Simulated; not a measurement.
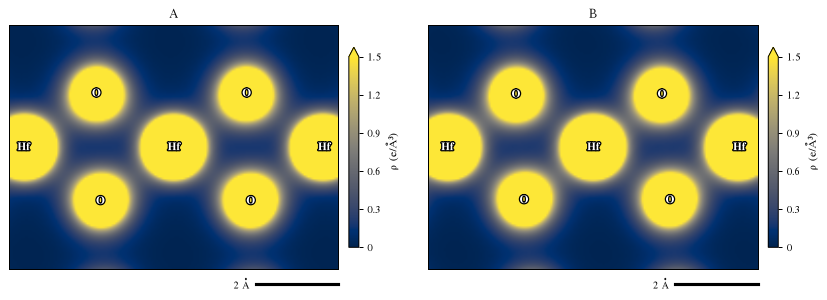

HfO₂. The valence pseudo-density of two cells that differ in size and shape, on the (011̄) plane of each (indices in the axes of the calculation cell), at one length scale and on one colour scale; one has 11.3 and the other 11.9 Å³ an atom.

Theory: DFT PBE, scalar-relativistic, plane waves, PAW.

The larger cell:

```cif
data_structure
_symmetry_space_group_name_H-M 'P 1'
_symmetry_Int_Tables_number 1
_cell_length_a 3.6504
_cell_length_b 3.6504
_cell_length_c 3.6504
_cell_angle_alpha 61.780
_cell_angle_beta 61.780
_cell_angle_gamma 61.780
_cell_volume 35.77
loop_
_atom_site_label
_atom_site_type_symbol
_atom_site_fract_x
_atom_site_fract_y
_atom_site_fract_z
_atom_site_occupancy
Hf1 Hf 0.00000 0.00000 0.00000 1
O1 O 0.25000 0.25000 0.25000 1
O2 O 0.75000 0.75000 0.75000 1
```

The smaller cell: a = 3.546 Å, b = 3.546 Å, c = 3.546 Å, α = 63.57°, β = 63.57°, γ = 63.57°.

Which is the denser cell? Describe the effect of the change.

Answer. Panel B is the smaller cell, by 5 % in volume. From the larger cell to the smaller, the shortest Hf–O contact goes from 2.20 to 2.11 Å, and the density at its midpoint from 0.54 to 0.67 e/Å³; the pressure goes from −16 to −4.2 GPa; the Kohn–Sham gap goes from 3.6 eV to 3.7 eV.

PAW datasets: the set soft_1.

Run times: two timed runs behind this (PBE single point; inputs of 3 atoms) took 11 s of wall time each, on one thread of Arm Neoverse N1. Launch command: `dft run input.yaml --threads 1 --pin off --max-ram 2048MiB --backend cpu --events-out ev --progress --plain --runs-dir out`. The hosts were shared, and the program was a development build.
